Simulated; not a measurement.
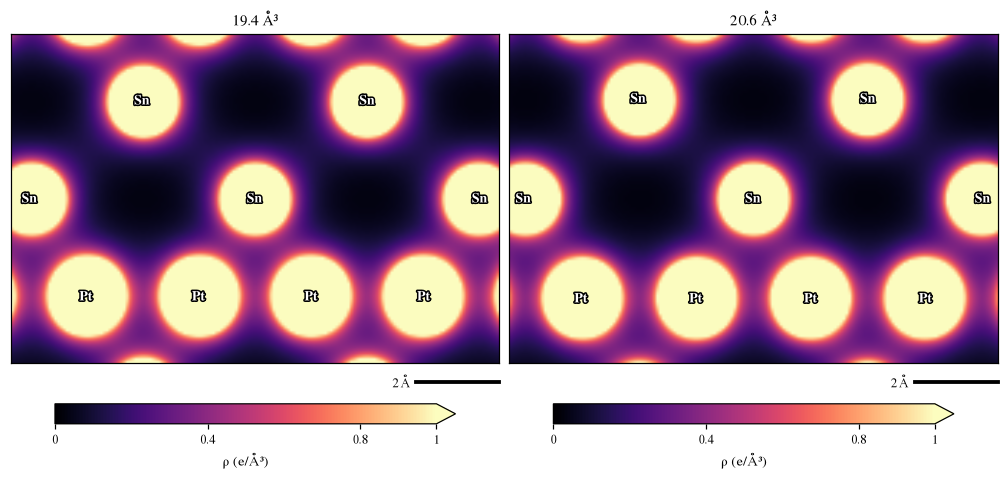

SnPt. The valence pseudo-density of cells scaled evenly to different volumes (given per atom above each panel), on the (110) plane of each (indices in the axes of the cell below), at one length scale and on one colour scale.

Method: DFT, PBEsol, PAW with the program's default frozen-core files, scalar-relativistic.

The largest cell:

```
Sn Pt
1.0
     4.15537    0.00000    0.00000
    -2.07769    3.59866    0.00000
     0.00000    0.00000    5.51209
Sn Pt
2 2
Cartesian
  0.0000 2.3991 1.3780
  2.0777 1.1995 4.1341
  0.0000 0.0000 0.0000
  0.0000 0.0000 2.7560
```

| volume (Å³/atom) | Pt–Pt contact in the plane (Å) | ρ at its midpoint (e/Å³) | pressure (GPa) | 
| --- | --- | --- | --- |
| 19.42 | 2.702 | 0.438 | 5.0 | 
| 20.01 | 2.729 | ? | ? | 
| 20.61 | 2.756 | 0.396 | −3.9 | 

### What values belong in the row with question marks?

Over the known rows ln ρ falls by 1.87 per Å of Pt–Pt distance (the line through the two), which gives 0.416 e/Å³ at 2.729 Å; the calculation gives 0.416 e/Å³. For the pressure, a straight line in volume between the neighbouring rows gives 0.6 GPa; the calculation gives 0.1, lower because pressure rises ever faster on compression.

Timing: 3 timed runs behind this (inputs of 4 atoms) took 6.2 to 7.5 s of wall time each, on one thread of Intel Xeon 6975P-C (Granite Rapids). Launch command: `dft run input.yaml --threads 1 --pin off --max-ram 4096MiB --backend cpu --events-out ev --progress --plain --runs-dir out`. The hosts were shared with other jobs. The program was a development build.
